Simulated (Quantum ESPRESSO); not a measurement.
## Relaxation of cell and atoms, with input and output: Ni$_{3}$Si (part 1 of 3)

The run: relaxation of cell and atoms of Ni$_{3}$Si (Pm-3m, 4 atoms in the cell). Method and program: Kohn-Sham DFT of a periodic cell, PBEsol, GBRV 1.5 PBEsol, no spin polarisation (Quantum ESPRESSO 7.5).

The structure derives from an entry of the Crystallography Open Database.

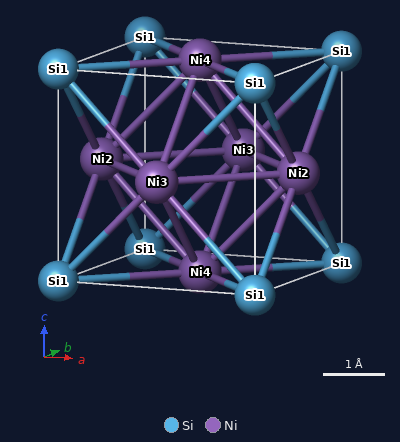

*The input geometry (ball-and-stick view of the cell of the calculation, seen slightly off an axis; atoms are numbered from 1 in the order of the input).*

Results in brief:

- outcome: converged
- space group (tolerance 0.01 Å): Pm-3m (221)
- electrons treated: 58
- free energy: −14135.9801 eV
- Fermi energy: 17.938 eV
- gap on the k-point mesh: none (metallic)
- pressure: −0.23 GPa
- final volume: 41.49 Å³
- largest force (length of the vector) at the end: under 0.001 eV/Å
- final cell: a = 3.462 Å, b = 3.462 Å, c = 3.462 Å, α = 90.00°, β = 90.00°, γ = 90.00°
- hardware: 4 threads of AMD EPYC (Zen 3), 192 GiB of memory available, shared host
- wall time: 1.9 min (CPU time 7.4 min)
- peak memory: 0.44 GiB

Notes:

The run has no spin polarisation, so a magnetic state may lie lower.

The input:
```
&CONTROL
  calculation = 'vc-relax'
  prefix = 'pwscf'
  outdir = './tmp'
  pseudo_dir = './pseudo'
  tprnfor = .true.
  tstress = .true.
  disk_io = 'low'
  nstep = 40
  forc_conv_thr = 0.0004
  etot_conv_thr = 1d-05
/
&SYSTEM
  ibrav = 0
  nat = 4
  ntyp = 2
  ecutwfc = 45
  ecutrho = 360
  nbnd = 39
  occupations = 'smearing'
  smearing = 'mp'
  degauss = 0.00367493
/
&ELECTRONS
  conv_thr = 8d-10
  electron_maxstep = 120
  mixing_beta = 0.5
/
&IONS
  ion_dynamics = 'bfgs'
/
&CELL
  cell_dynamics = 'bfgs'
  press = 0
  press_conv_thr = 0.3
/
ATOMIC_SPECIES
Si    28.0850 si_pbesol_v1.uspp.F.UPF
Ni    58.6934 ni_pbesol_v1.4.uspp.F.UPF
CELL_PARAMETERS angstrom
   3.5420000000    0.0000000000    0.0000000000
   0.0000000000    3.5420000000    0.0000000000
   0.0000000000    0.0000000000    3.5420000000
ATOMIC_POSITIONS crystal
Si     0.0000000000    0.0000000000    0.0000000000
Ni     0.0000000000    0.5000000000    0.5000000000
Ni     0.5000000000    0.0000000000    0.5000000000
Ni     0.5000000000    0.5000000000    0.0000000000
K_POINTS automatic
12 12 12 0 0 0
```

Command:
```bash
OMP_NUM_THREADS=1 mpirun -n 4 pw.x -nk 4 -in pw.in > pw.out
```

Output:
```
This program is part of the open-source Quantum ESPRESSO suite
     for quantum simulation of materials; please cite
         "P. Giannozzi et al., J. Phys.:Condens. Matter 21 395502 (2009);
         "P. Giannozzi et al., J. Phys.:Condens. Matter 29 465901 (2017);
         "P. Giannozzi et al., J. Chem. Phys. 152 154105 (2020);
          URL
     in publications or presentations arising from this work. More details at

     Message from routine setup:
     using ibrav=0 with symmetry is DISCOURAGED, use correct ibrav instead

     K-points division:     npool     =       4
     Subspace diagonalization in iterative solution of the eigenvalue problem:
     a serial algorithm will be used

     G-vector sticks info
     --------------------
     sticks:   dense  smooth     PW     G-vecs:    dense   smooth      PW
     Sum        1281     641    197                34505    12197    2109

     Using Slab Decomposition

     bravais-lattice index     =            0
     lattice parameter (alat)  =       6.6934  a.u.
     unit-cell volume          =     299.8764 (a.u.)^3
     number of atoms/cell      =            4
     number of atomic types    =            2
     number of electrons       =        58.00
     number of Kohn-Sham states=           39
     kinetic-energy cutoff     =      45.0000  Ry
     charge density cutoff     =     360.0000  Ry
     scf convergence threshold =      8.0E-10
     mixing beta               =       0.5000
     number of iterations used =            8  plain     mixing
     energy convergence thresh.=      1.0E-05
     force convergence thresh. =      4.0E-04
     press convergence thresh. =      3.0E-01
     Exchange-correlation= SLA  PW   PSX  PSC
                           (   1   4  10   8   0   0   0)
     nstep                     =           40

     celldm(1)=   6.693410  celldm(2)=   0.000000  celldm(3)=   0.000000
     celldm(4)=   0.000000  celldm(5)=   0.000000  celldm(6)=   0.000000

     crystal axes: (cart. coord. in units of alat)
               a(1) = (   1.000000   0.000000   0.000000 )
               a(2) = (   0.000000   1.000000   0.000000 )
               a(3) = (   0.000000   0.000000   1.000000 )

     reciprocal axes: (cart. coord. in units 2 pi/alat)
               b(1) = (  1.000000  0.000000  0.000000 )
               b(2) = (  0.000000  1.000000  0.000000 )
               b(3) = (  0.000000  0.000000  1.000000 )

     PseudoPot. # 1 for Si read from file:
     si_pbesol_v1.uspp.F.UPF
     Pseudo is Ultrasoft + core correction, Zval =  4.0
     Generated by new atomic code, or converted to UPF format
     Using radial grid of  899 points,  6 beta functions with:
                l(1) =   0
                l(2) =   0
                l(3) =   1
                l(4) =   1
                l(5) =   2
                l(6) =   2
     Q(r) pseudized with  8 coefficients,  rinner =    0.900   0.900   0.900
                                                       0.900   0.900

     PseudoPot. # 2 for Ni read from file:
     ni_pbesol_v1.4.uspp.F.UPF
     Pseudo is Ultrasoft + core correction, Zval = 18.0
     Generated by new atomic code, or converted to UPF format
     Using radial grid of  865 points,  6 beta functions with:
                l(1) =   0
                l(2) =   0
                l(3) =   1
                l(4) =   1
                l(5) =   2
                l(6) =   2
     Q(r) pseudized with 10 coefficients,  rinner =    0.980   0.980   0.980
                                                       0.980   0.980

     atomic species   valence    mass     pseudopotential
     Si                4.00    28.08500     Si( 1.00)
     Ni               18.00    58.69340     Ni( 1.00)

     48 Sym. Ops., with inversion, found

   Cartesian axes

     site n.     atom                  positions (alat units)
         1        Si     tau(   1) = (   0.0000000   0.0000000   0.0000000  )
         2        Ni     tau(   2) = (   0.0000000   0.5000000   0.5000000  )
         3        Ni     tau(   3) = (   0.5000000   0.0000000   0.5000000  )
         4        Ni     tau(   4) = (   0.5000000   0.5000000   0.0000000  )

     number of k points=    84  Methfessel-Paxton smearing, width (Ry)=  0.0037
                       cart. coord. in units 2pi/alat
        k(    1) = (   0.0000000   0.0000000   0.0000000), wk =   0.0011574
        k(    2) = (   0.0000000   0.0000000   0.0833333), wk =   0.0069444
        k(    3) = (   0.0000000   0.0000000   0.1666667), wk =   0.0069444
        k(    4) = (   0.0000000   0.0000000   0.2500000), wk =   0.0069444
        k(    5) = (   0.0000000   0.0000000   0.3333333), wk =   0.0069444
        k(    6) = (   0.0000000   0.0000000   0.4166667), wk =   0.0069444
        k(    7) = (   0.0000000   0.0000000  -0.5000000), wk =   0.0034722
        k(    8) = (   0.0000000   0.0833333   0.0833333), wk =   0.0138889
        k(    9) = (   0.0000000   0.0833333   0.1666667), wk =   0.0277778
        k(   10) = (   0.0000000   0.0833333   0.2500000), wk =   0.0277778
        k(   11) = (   0.0000000   0.0833333   0.3333333), wk =   0.0277778
        k(   12) = (   0.0000000   0.0833333   0.4166667), wk =   0.0277778
        k(   13) = (   0.0000000   0.0833333  -0.5000000), wk =   0.0138889
        k(   14) = (   0.0000000   0.1666667   0.1666667), wk =   0.0138889
        k(   15) = (   0.0000000   0.1666667   0.2500000), wk =   0.0277778
        k(   16) = (   0.0000000   0.1666667   0.3333333), wk =   0.0277778
        k(   17) = (   0.0000000   0.1666667   0.4166667), wk =   0.0277778
        k(   18) = (   0.0000000   0.1666667  -0.5000000), wk =   0.0138889
        k(   19) = (   0.0000000   0.2500000   0.2500000), wk =   0.0138889
        k(   20) = (   0.0000000   0.2500000   0.3333333), wk =   0.0277778
        k(   21) = (   0.0000000   0.2500000   0.4166667), wk =   0.0277778
        k(   22) = (   0.0000000   0.2500000  -0.5000000), wk =   0.0138889
        k(   23) = (   0.0000000   0.3333333   0.3333333), wk =   0.0138889
        k(   24) = (   0.0000000   0.3333333   0.4166667), wk =   0.0277778
        k(   25) = (   0.0000000   0.3333333  -0.5000000), wk =   0.0138889
        k(   26) = (   0.0000000   0.4166667   0.4166667), wk =   0.0138889
        k(   27) = (   0.0000000   0.4166667  -0.5000000), wk =   0.0138889
        k(   28) = (   0.0000000  -0.5000000  -0.5000000), wk =   0.0034722
        k(   29) = (   0.0833333   0.0833333   0.0833333), wk =   0.0092593
        k(   30) = (   0.0833333   0.0833333   0.1666667), wk =   0.0277778
        k(   31) = (   0.0833333   0.0833333   0.2500000), wk =   0.0277778
        k(   32) = (   0.0833333   0.0833333   0.3333333), wk =   0.0277778
        k(   33) = (   0.0833333   0.0833333   0.4166667), wk =   0.0277778
        k(   34) = (   0.0833333   0.0833333  -0.5000000), wk =   0.0138889
        k(   35) = (   0.0833333   0.1666667   0.1666667), wk =   0.0277778
        k(   36) = (   0.0833333   0.1666667   0.2500000), wk =   0.0555556
        k(   37) = (   0.0833333   0.1666667   0.3333333), wk =   0.0555556
        k(   38) = (   0.0833333   0.1666667   0.4166667), wk =   0.0555556
        k(   39) = (   0.0833333   0.1666667  -0.5000000), wk =   0.0277778
        k(   40) = (   0.0833333   0.2500000   0.2500000), wk =   0.0277778
        k(   41) = (   0.0833333   0.2500000   0.3333333), wk =   0.0555556
        k(   42) = (   0.0833333   0.2500000   0.4166667), wk =   0.0555556
        k(   43) = (   0.0833333   0.2500000  -0.5000000), wk =   0.0277778
        k(   44) = (   0.0833333   0.3333333   0.3333333), wk =   0.0277778
        k(   45) = (   0.0833333   0.3333333   0.4166667), wk =   0.0555556
        k(   46) = (   0.0833333   0.3333333  -0.5000000), wk =   0.0277778
        k(   47) = (   0.0833333   0.4166667   0.4166667), wk =   0.0277778
        k(   48) = (   0.0833333   0.4166667  -0.5000000), wk =   0.0277778
        k(   49) = (   0.0833333  -0.5000000  -0.5000000), wk =   0.0069444
        k(   50) = (   0.1666667   0.1666667   0.1666667), wk =   0.0092593
        k(   51) = (   0.1666667   0.1666667   0.2500000), wk =   0.0277778
        k(   52) = (   0.1666667   0.1666667   0.3333333), wk =   0.0277778
        k(   53) = (   0.1666667   0.1666667   0.4166667), wk =   0.0277778
        k(   54) = (   0.1666667   0.1666667  -0.5000000), wk =   0.0138889
        k(   55) = (   0.1666667   0.2500000   0.2500000), wk =   0.0277778
        k(   56) = (   0.1666667   0.2500000   0.3333333), wk =   0.0555556
        k(   57) = (   0.1666667   0.2500000   0.4166667), wk =   0.0555556
        k(   58) = (   0.1666667   0.2500000  -0.5000000), wk =   0.0277778
        k(   59) = (   0.1666667   0.3333333   0.3333333), wk =   0.0277778
        k(   60) = (   0.1666667   0.3333333   0.4166667), wk =   0.0555556
        k(   61) = (   0.1666667   0.3333333  -0.5000000), wk =   0.0277778
        k(   62) = (   0.1666667   0.4166667   0.4166667), wk =   0.0277778
        k(   63) = (   0.1666667   0.4166667  -0.5000000), wk =   0.0277778
        k(   64) = (   0.1666667  -0.5000000  -0.5000000), wk =   0.0069444
        k(   65) = (   0.2500000   0.2500000   0.2500000), wk =   0.0092593
        k(   66) = (   0.2500000   0.2500000   0.3333333), wk =   0.0277778
        k(   67) = (   0.2500000   0.2500000   0.4166667), wk =   0.0277778
        k(   68) = (   0.2500000   0.2500000  -0.5000000), wk =   0.0138889
        k(   69) = (   0.2500000   0.3333333   0.3333333), wk =   0.0277778
        k(   70) = (   0.2500000   0.3333333   0.4166667), wk =   0.0555556
        k(   71) = (   0.2500000   0.3333333  -0.5000000), wk =   0.0277778
        k(   72) = (   0.2500000   0.4166667   0.4166667), wk =   0.0277778
        k(   73) = (   0.2500000   0.4166667  -0.5000000), wk =   0.0277778
        k(   74) = (   0.2500000  -0.5000000  -0.5000000), wk =   0.0069444
        k(   75) = (   0.3333333   0.3333333   0.3333333), wk =   0.0092593
        k(   76) = (   0.3333333   0.3333333   0.4166667), wk =   0.0277778
        k(   77) = (   0.3333333   0.3333333  -0.5000000), wk =   0.0138889
        k(   78) = (   0.3333333   0.4166667   0.4166667), wk =   0.0277778
        k(   79) = (   0.3333333   0.4166667  -0.5000000), wk =   0.0277778
        k(   80) = (   0.3333333  -0.5000000  -0.5000000), wk =   0.0069444
        k(   81) = (   0.4166667   0.4166667   0.4166667), wk =   0.0092593
        k(   82) = (   0.4166667   0.4166667  -0.5000000), wk =   0.0138889
        k(   83) = (   0.4166667  -0.5000000  -0.5000000), wk =   0.0069444
        k(   84) = (  -0.5000000  -0.5000000  -0.5000000), wk =   0.0011574

     Dense  grid:    34505 G-vectors     FFT dimensions: (  45,  45,  45)

     Smooth grid:    12197 G-vectors     FFT dimensions: (  30,  30,  30)

     Check: negative core charge=   -0.000006

     Initial potential from superposition of free atoms

     starting charge      51.9994, renormalised to      58.0000
     Starting wfcs are   43 randomized atomic wfcs

     Self-consistent Calculation

     iteration #  1     ecut=    45.00 Ry     beta= 0.50
     Davidson diagonalization with overlap
     ethr =  1.00E-02,  avg # of iterations =  6.1

     total energy              =    -970.58231454 Ry
     estimated scf accuracy    <     139.36643169 Ry

     iteration #  2     ecut=    45.00 Ry     beta= 0.50
     Davidson diagonalization with overlap
     ethr =  1.00E-02,  avg # of iterations =  3.1

     total energy              =   -1037.08517027 Ry
     estimated scf accuracy    <      97.80000794 Ry

     iteration #  3     ecut=    45.00 Ry     beta= 0.50
     Davidson diagonalization with overlap
     ethr =  1.00E-02,  avg # of iterations =  2.1

     total energy              =   -1039.49621936 Ry
     estimated scf accuracy    <      17.46801967 Ry

     iteration #  4     ecut=    45.00 Ry     beta= 0.50
     Davidson diagonalization with overlap
     ethr =  1.00E-02,  avg # of iterations =  2.1

     total energy              =   -1039.00806473 Ry
     estimated scf accuracy    <       5.18671928 Ry

     iteration #  5     ecut=    45.00 Ry     beta= 0.50
     Davidson diagonalization with overlap
     ethr =  8.94E-03,  avg # of iterations =  2.2

     total energy              =   -1038.25927879 Ry
     estimated scf accuracy    <       2.70001250 Ry

     iteration #  6     ecut=    45.00 Ry     beta= 0.50
     Davidson diagonalization with overlap
     ethr =  4.66E-03,  avg # of iterations =  2.0

     total energy              =   -1039.08632511 Ry
     estimated scf accuracy    <       0.72214211 Ry

     iteration #  7     ecut=    45.00 Ry     beta= 0.50
     Davidson diagonalization with overlap
     ethr =  1.25E-03,  avg # of iterations =  1.0

     total energy              =   -1038.96638177 Ry
     estimated scf accuracy    <       0.67230891 Ry

     iteration #  8     ecut=    45.00 Ry     beta= 0.50
     Davidson diagonalization with overlap
     ethr =  1.16E-03,  avg # of iterations =  1.1

     total energy              =   -1038.95345391 Ry
     estimated scf accuracy    <       0.15015264 Ry

     iteration #  9     ecut=    45.00 Ry     beta= 0.50
     Davidson diagonalization with overlap
     ethr =  2.59E-04,  avg # of iterations =  2.2

     total energy              =   -1038.96245679 Ry
     estimated scf accuracy    <       0.01265505 Ry

     iteration # 10     ecut=    45.00 Ry     beta= 0.50
     Davidson diagonalization with overlap
     ethr =  2.18E-05,  avg # of iterations =  3.2

     total energy              =   -1038.96585562 Ry
     estimated scf accuracy    <       0.00161672 Ry

[... 45 further cycles ...]
     iteration # 11     ecut=    45.00 Ry     beta= 0.50
     Davidson diagonalization with overlap
     ethr =  4.33E-06,  avg # of iterations =  1.1

     total energy              =   -1038.97500318 Ry
     estimated scf accuracy    <       0.00154373 Ry

     iteration # 12     ecut=    45.00 Ry     beta= 0.50
     Davidson diagonalization with overlap
     ethr =  2.66E-06,  avg # of iterations =  2.1

     total energy              =   -1038.97531825 Ry
     estimated scf accuracy    <       0.00035816 Ry

     iteration # 13     ecut=    45.00 Ry     beta= 0.50
     Davidson diagonalization with overlap
     ethr =  6.18E-07,  avg # of iterations =  1.1

     total energy              =   -1038.97537148 Ry
     estimated scf accuracy    <       0.00000330 Ry

     iteration # 14     ecut=    45.00 Ry     beta= 0.50
     Davidson diagonalization with overlap
     ethr =  5.70E-09,  avg # of iterations =  4.0

     total energy              =   -1038.97537042 Ry
     estimated scf accuracy    <       0.00000831 Ry

     iteration # 15     ecut=    45.00 Ry     beta= 0.50
     Davidson diagonalization with overlap
     ethr =  5.70E-09,  avg # of iterations =  2.0

     total energy              =   -1038.97537163 Ry
     estimated scf accuracy    <       0.00000014 Ry

     iteration # 16     ecut=    45.00 Ry     beta= 0.50
     Davidson diagonalization with overlap
     ethr =  2.36E-10,  avg # of iterations =  1.7

     total energy              =   -1038.97537161 Ry
     estimated scf accuracy    <       0.00000012 Ry

     iteration # 17     ecut=    45.00 Ry     beta= 0.50
     Davidson diagonalization with overlap
     ethr =  2.04E-10,  avg # of iterations =  2.0

     total energy              =   -1038.97537163 Ry
     estimated scf accuracy    <          2.1E-09 Ry

     iteration # 18     ecut=    45.00 Ry     beta= 0.50
     Davidson diagonalization with overlap
     ethr =  3.54E-12,  avg # of iterations =  2.0

     total energy              =   -1038.97537163 Ry
     estimated scf accuracy    <          4.2E-11 Ry

     iteration # 19     ecut=    45.00 Ry     beta= 0.50
     Davidson diagonalization with overlap
     ethr =  1.00E-13,  avg # of iterations =  2.4

     total energy              =   -1038.97537163 Ry
     estimated scf accuracy    <          1.0E-11 Ry

     iteration # 20     ecut=    45.00 Ry     beta= 0.50
     Davidson diagonalization with overlap
     ethr =  1.00E-13,  avg # of iterations =  1.0

     End of self-consistent calculation

          k = 0.0000 0.0000 0.0000 (  1365 PWs)   bands (ev):

   -85.0486 -85.0053 -85.0053 -45.6816 -45.6816 -45.6816 -45.6142 -45.6142
   -45.6142 -45.4348 -45.4348 -45.4348   5.6425  12.7524  13.6066  13.6066
    14.1635  14.1635  14.1635  16.3020  16.3020  16.3020  16.9702  16.9702
    16.9702  17.2948  17.2948  17.6500  17.9904  17.9904  17.9904  23.1004
    24.4162  24.4162  28.6889  28.6889  28.6889  32.2234  32.2234

          k = 0.0000 0.0000 0.0853 (  1390 PWs)   bands (ev):

   -85.0479 -85.0060 -85.0053 -45.6800 -45.6800 -45.6795 -45.6147 -45.6147
   -45.6143 -45.4372 -45.4358 -45.4358   5.7272  12.7732  13.4894  13.6678
    14.1580  14.1580  14.1886  16.1190  16.1190  16.2739  16.7047  17.0715
    17.0715  17.2964  17.3078  17.6135  17.9905  18.1448  18.1448  23.2873
    24.3948  24.6793  28.4256  28.4256  28.4853  31.1418  31.1418

          k = 0.0000 0.0000 0.1705 (  1414 PWs)   bands (ev):

   -85.0460 -85.0079 -85.0053 -45.6757 -45.6757 -45.6736 -45.6161 -45.6161
   -45.6147 -45.4440 -45.4387 -45.4387   5.9782  12.6808  13.2537  13.8448
    14.1372  14.1372  14.2610  15.8466  15.8466  16.1933  16.2748  17.0839
    17.0839  17.2262  17.2966  17.5088  17.9907  18.6352  18.6352  23.4757
    24.3321  25.5446  27.5420  27.5420  28.0996  30.9480  31.0439

          k = 0.0000 0.0000 0.2558 (  1422 PWs)   bands (ev):

   -85.0431 -85.0108 -85.0053 -45.6691 -45.6691 -45.6650 -45.6187 -45.6187
   -45.6152 -45.4538 -45.4427 -45.4427   6.3841  12.0471  13.3201  14.0946
    14.0946  14.1157  14.3712  15.6623  15.6623  15.9949  16.0719  16.9525
    16.9525  17.0550  17.2483  17.3859  17.9910  19.3642  19.3642  23.4938
    24.2361  26.2735  26.3175  26.3175  28.3662  30.1867  31.3949
```
